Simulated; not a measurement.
**Two runs on Ti**

System: Ti (Im-3m, 1 atom in the cell).
Method of run 1: DFT LDA, scalar-relativistic, plane waves, PAW, no spin polarisation.

The structure derives from an entry of the Crystallography Open Database. Text and figures count atoms from 1; the logs count them from 0 in places.

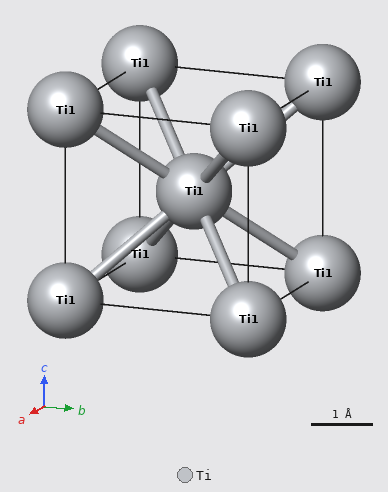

The structure (ball-and-stick view of the cell 2 times as large as that of the calculation, set on its symmetry axes, seen slightly off an axis; atoms are numbered from 1 in the order of the input). Near neighbours in the crystal (not all of them lie inside the picture): Ti has 8 Ti at 2.84 Å.

## The input, run 1
```yaml
crystal:
  lattice:
    - [-1.641, 1.641, 1.641]
    - [1.641, -1.641, 1.641]
    - [1.641, 1.641, -1.641]
  atoms:
    - { symbol: Ti, position: [0.0, 0.0, 0.0] }
basis:
  ecutwfc: 420
kpoints:
  mp_grid: { grid: [20, 20, 20] }
hamiltonian:
  xc: lda
scf:
  occupations: { method: gaussian, width: 0.15 }
output:
  forces: true
  stress: true
  eigenvalues: true
  write_density: true
  write_potential: true
  elf: true
  volumetric_format: npy
```

Launched with:
```bash
dft run input.yaml --threads 1 --pin off --max-ram 2560MiB --backend cpu --events-out ev --progress --plain --runs-dir out
```

Hardware: 1 thread of Intel Xeon (Sapphire Rapids), 192 GiB of memory available, shared host.

## Output, shortened to warnings, some set-up lines, iterations and results (run 1)
```
Basis set: ecut = 420 eV, 369 PW (Γ)
Symmetry: 48 space group operations
k-points: 256 of 8000
Initial density: superposition of atomic densities (neutral atoms: chi_scale 0, normalization atom), corrected by the library's trained network
[...]
SCF iter   1: F=—  HF=-2450.157983 eV  |F-HF|=—  |Δ(HF+E_count)|=         —  Δρ=5.55e-3  dr2=3.30e-3  ethr=1.77e-3  ⟨swp⟩=4.6  Hψ=13709  notcnv=0
SCF iter   2: F=—  HF=-2450.157429 eV  |F-HF|=—  |Δ(HF+E_count)|=   5.54e-4  Δρ=2.78e-3  dr2=6.41e-4  ethr=2.75e-5  ⟨swp⟩=1.0  Hψ=4608  notcnv=0
SCF iter   3: F=—  HF=-2450.157451 eV  |F-HF|=—  |Δ(HF+E_count)|=   2.17e-5  Δρ=9.77e-4  dr2=1.75e-4  ethr=5.34e-6  ⟨swp⟩=2.3  Hψ=3918  notcnv=0
SCF iter   4: F=—  HF=-2450.157393 eV  |F-HF|=—  |Δ(HF+E_count)|=   5.82e-5  Δρ=1.03e-4  dr2=5.28e-7  ethr=1.46e-6  ⟨swp⟩=2.8  Hψ=4218  notcnv=0
SCF iter   5: F=—  HF=-2450.157391 eV  |F-HF|=—  |Δ(HF+E_count)|=   2.08e-6  Δρ=1.40e-5  dr2=3.95e-8  ethr=4.40e-9  ⟨swp⟩=2.1  Hψ=4087  notcnv=0
SCF iter   6: F=-2450.157391 eV  HF=-2450.157391 eV  |F-HF|=3.64e-12  |Δ(HF+E_count)|=   1.21e-8  Δρ=2.84e-7  dr2=4.21e-12  ethr=3.29e-10  ⟨swp⟩=4.6  Hψ=11744  notcnv=0
SCF 1 converged in 6 iterations: F = -2450.157391 eV  dr2 = 4.21e-12
SCF converged after 6 iterations
Free energy (F): -2450.157391 eV
Harris-Foulkes:  -2450.157391 eV  (|F-HF|=3.64e-12)
Internal energy: -2450.130492 eV  (E = F + TS)
E sigma→0 (E₀):  -2450.143942 eV
Entropy (-TS):   -0.026898 eV (-26.898 meV/atom)
Fermi energy:    12.542871 eV
--- Per-component energies (eV) ---
  E_band       = -161.062250
  E_kinetic    = 271.892531
  E_local      = -827.162834  (includes V_loc(G=0)·N_el)
  E_nonlocal   = 12.387425
  E_hartree    = 337.348809
  E_xc         = -96.227507
  E_vxc        = -121.073575  (∫ρ·V_xc dr)
  E_paw        = -999.071462  (= ΣΔE_a)
  E_vpaw       = -171.803553  (= ΣTr[D̂ρ^β])
  E_aug_tail   = 0.000102  (compensation charges beyond the density's cutoff)
  E_ewald      = -1149.623506
  E_core_change = 0.325950  (= ΣΔE_core)
  E_smearing   = -0.026898  (= −TS)
  E_closure    = 0.000000  (closes the sum)
  Σ components = -2450.157391   (vs F -2450.157391, Δ=0.00e0)
--- Forces (eV/Å), atoms counted from 1 ---
  atom   1  Ti    -0.00000000    -0.00000000     0.00000000
  max |Σ_I F_I| component: 1.27e-31 eV/Å
--- Stress (GPa, compression-positive) ---
      -10.796200       0.000000       0.000000
        0.000000     -10.796200      -0.000000
       -0.000000      -0.000000     -10.796200
  P = ⅓ Tr σ = -10.7962 GPa (-107.962 kbar)
```

The input of run 2 differs as follows (lines with − go, lines with + come):
```diff
-  mp_grid: { grid: [20, 20, 20] }
+  mp_grid: { grid: [22, 22, 22] }
-  write_density: true
-  write_potential: true
-  elf: true
-  volumetric_format: npy
```

How does run 2 compare with run 1?

The free energy of run 2 is 0.13 meV per atom lower, which measures how much it depends on this numerical setting. The number of SCF iterations is the same. The irreducible k-points go from 256 to 328.

## Output, shortened to warnings, some set-up lines, iterations and results (run 2)
```
Basis set: ecut = 420 eV, 369 PW (Γ)
Symmetry: 48 space group operations
k-points: 328 of 10648
Initial density: superposition of atomic densities (neutral atoms: chi_scale 0, normalization atom), corrected by the library's trained network
[...]
SCF iter   1: F=—  HF=-2450.158112 eV  |F-HF|=—  |Δ(HF+E_count)|=         —  Δρ=5.56e-3  dr2=3.34e-3  ethr=1.77e-3  ⟨swp⟩=4.6  Hψ=17598  notcnv=0
SCF iter   2: F=—  HF=-2450.157558 eV  |F-HF|=—  |Δ(HF+E_count)|=   5.54e-4  Δρ=2.80e-3  dr2=6.46e-4  ethr=2.78e-5  ⟨swp⟩=1.0  Hψ=5904  notcnv=0
SCF iter   3: F=—  HF=-2450.157580 eV  |F-HF|=—  |Δ(HF+E_count)|=   2.24e-5  Δρ=1.00e-3  dr2=1.85e-4  ethr=5.38e-6  ⟨swp⟩=2.3  Hψ=4987  notcnv=0
SCF iter   4: F=—  HF=-2450.157519 eV  |F-HF|=—  |Δ(HF+E_count)|=   6.10e-5  Δρ=1.03e-4  dr2=4.96e-7  ethr=1.54e-6  ⟨swp⟩=2.8  Hψ=5394  notcnv=0
SCF iter   5: F=—  HF=-2450.157519 eV  |F-HF|=—  |Δ(HF+E_count)|=   3.86e-7  Δρ=1.66e-5  dr2=5.61e-8  ethr=4.14e-9  ⟨swp⟩=2.4  Hψ=5300  notcnv=0
SCF iter   6: F=-2450.157519 eV  HF=-2450.157519 eV  |F-HF|=3.18e-12  |Δ(HF+E_count)|=   1.72e-8  Δρ=3.01e-7  dr2=4.74e-12  ethr=4.67e-10  ⟨swp⟩=2.1  Hψ=10657  notcnv=0
SCF 1 converged in 6 iterations: F = -2450.157519 eV  dr2 = 4.74e-12
SCF converged after 6 iterations
Free energy (F): -2450.157519 eV
Harris-Foulkes:  -2450.157519 eV  (|F-HF|=3.18e-12)
Internal energy: -2450.131007 eV  (E = F + TS)
E sigma→0 (E₀):  -2450.144263 eV
Entropy (-TS):   -0.026512 eV (-26.512 meV/atom)
Fermi energy:    12.543076 eV
--- Per-component energies (eV) ---
  E_band       = -161.059621
  E_kinetic    = 271.893400
  E_local      = -827.168232  (includes V_loc(G=0)·N_el)
  E_nonlocal   = 12.388415
  E_hartree    = 337.352602
  E_xc         = -96.227642
  E_vxc        = -121.073756  (∫ρ·V_xc dr)
  E_paw        = -999.072096  (= ΣΔE_a)
  E_vpaw       = -171.804800  (= ΣTr[D̂ρ^β])
  E_aug_tail   = 0.000102  (compensation charges beyond the density's cutoff)
  E_ewald      = -1149.623506
  E_core_change = 0.325950  (= ΣΔE_core)
  E_smearing   = -0.026512  (= −TS)
  E_closure    = -0.000000  (closes the sum)
  Σ components = -2450.157519   (vs F -2450.157519, Δ=0.00e0)
--- Forces (eV/Å), atoms counted from 1 ---
  atom   1  Ti     0.00000000    -0.00000000     0.00000000
  max |Σ_I F_I| component: 5.85e-32 eV/Å
--- Stress (GPa, compression-positive) ---
      -10.806391       0.000000      -0.000000
       -0.000000     -10.806391      -0.000000
       -0.000000       0.000000     -10.806391
  P = ⅓ Tr σ = -10.8064 GPa (-108.064 kbar)
```

## The two runs side by side

| quantity | run 1 | run 2 |
| --- | --- | --- |
| outcome | converged | converged |
| free energy per atom (eV) | −2450.1574 | −2450.1575 |
| energy per atom, smearing taken to zero (eV) | −2450.1439 | −2450.1443 |
| gap on the mesh (eV) | 0.00 | 0.00 |
| pressure (GPa) | −10.80 | −10.81 |
| largest force (eV/Å) | 0.000 | 0.000 |
| SCF iterations | 6 | 6 |
| irreducible k-points | 256 | 328 |
| plane waves at Γ | 369 | 369 |
| wall time (shared host) | 4 s | 3 s |

For both runs: The cell is under a tension of 10.8 GPa at this level, so it is not at its volume of zero pressure.
